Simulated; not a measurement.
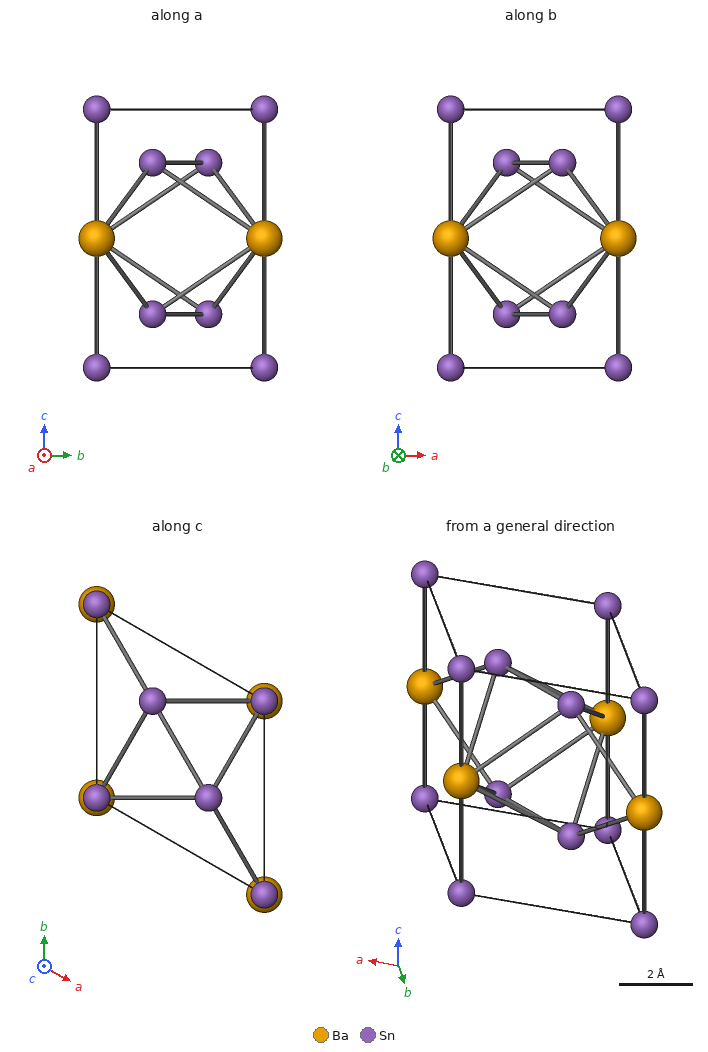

An orthographic ball-and-stick view of the structure, along the a axis, along the b axis, along the c axis and from a general direction. The frame is the conventional unit cell; atoms at its boundary are shown with their periodic copies.

Q: What is the formula unit?

A: BaSn5. The cell holds 1 Ba, 5 Sn, counting shared atoms by their share.

Q: What space-group symmetry does the structure have?

A: P6/mmm (No. 191), with Ba on 1b, Sn on 4h and Sn on 1a.

Q: Does the bonding give isolated units, chains, sheets or a framework?

A: With all bonds counted the structure is a three-dimensional framework. Leaving out the bonds to Ba, what remains is Sn layers parallel to (001).

The structure comes from a structure listed in the Materials Project. It was relaxed at fixed volume with the program, DFT r2SCAN, scalar-relativistic, plane waves, PAW.

Cost: a run of the r2SCAN fixed-volume relaxation behind this (6 atoms in its input) took 4 min of wall time on one thread of Arm Neoverse V1. The host was shared with other jobs. The program was a development build.
